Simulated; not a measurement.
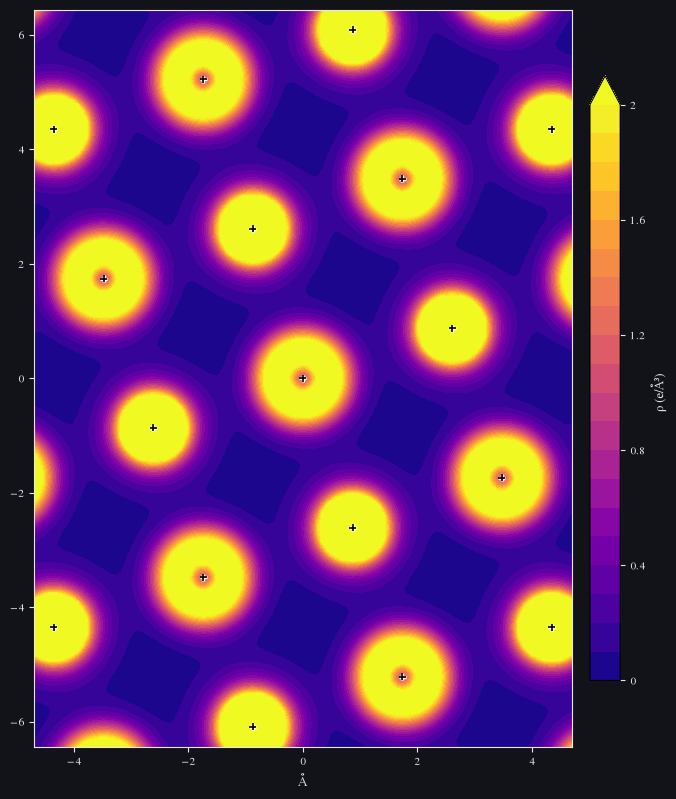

The valence electron density on a plane through atoms (crosses mark nuclei in the plane).

Level of theory: DFT PBEsol, scalar-relativistic, plane waves, PAW.

Candidates:
A. SrTiO3, a = 6.74 Å, b = 8.70 Å, c = 8.70 Å, α = 113.58°, β = 104.96°, γ = 104.96°. Space group Pm-3m; a structure from a database of computed crystals, not necessarily the ambient phase; computed without spin polarisation.
B. Ga16P15S (cell with a defect), a = 9.42 Å, b = 9.42 Å, c = 9.42 Å, α = 109.47°, β = 109.47°, γ = 109.47°. Spin-polarised.
C. Ga16As15O (cell charge +1, with a compensating background) (cell with a defect), a = 9.80 Å, b = 9.80 Å, c = 9.80 Å, α = 109.47°, β = 109.47°, γ = 109.47°. 

Question: Which system is this?

Answer: Candidate A: SrTiO3 on the (101) plane of the calculation cell, which holds Sr and O. Sr–O (2.75 Å): ρ at the midpoint is about 0.15 e/Å³.

Wall time of the runs: PBEsol single point (35 atoms), 8.4 s; PBEsol relaxation (2 runs, 32 atoms), 35 to 71 s each. They ran on 8 threads of Arm Neoverse V1 or Arm Neoverse V2. Each time covers all that its run computed. The hosts were shared, so the times are rough. The program was a development build.
